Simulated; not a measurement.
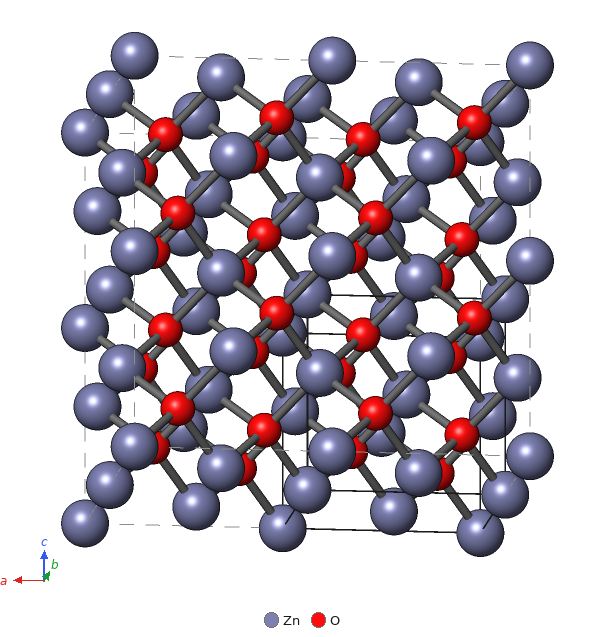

This ball-and-stick model is shown from a general direction. Shown are 2×2×2 repeats of the conventional unit cell, one of them outlined in solid lines.

ZnO, space group F-43m (No. 216), a = 4.47 Å, b = 4.47 Å, c = 4.47 Å, α = 90.00°, β = 90.00°, γ = 90.00°.

Run with DFT PBEsol, scalar-relativistic, plane waves, PAW and these settings: a cutoff energy of 420 eV, k-points about 0.17 Å⁻¹ apart, Gaussian smearing of 0.02 eV, no spin polarisation.

> Does it come out as a metal, or with a gap?

A semiconductor at this level, with a gap of 0.66 eV on the k-mesh (the true edges may lie between mesh points, so the gap can be somewhat smaller).

Origin of the cell: a structure listed in the Materials Project. It was relaxed with DFT PBEsol, scalar-relativistic, plane waves, PAW under a constraint or pressure on the cell, so some stress remains.

At this level of theory the cell isn't at rest (compressed, at 8 GPa), so its distances can differ from those at equilibrium, the more so the softer the solid.

Timing: the run behind this (2 atoms in its input) took 26 s on one thread (processor not recorded). Launch command: `dft run input.yaml --threads 1 --pin off --max-ram 1331MiB --backend cpu --events-out ev --progress --plain --runs-dir out`. The program was a development build.
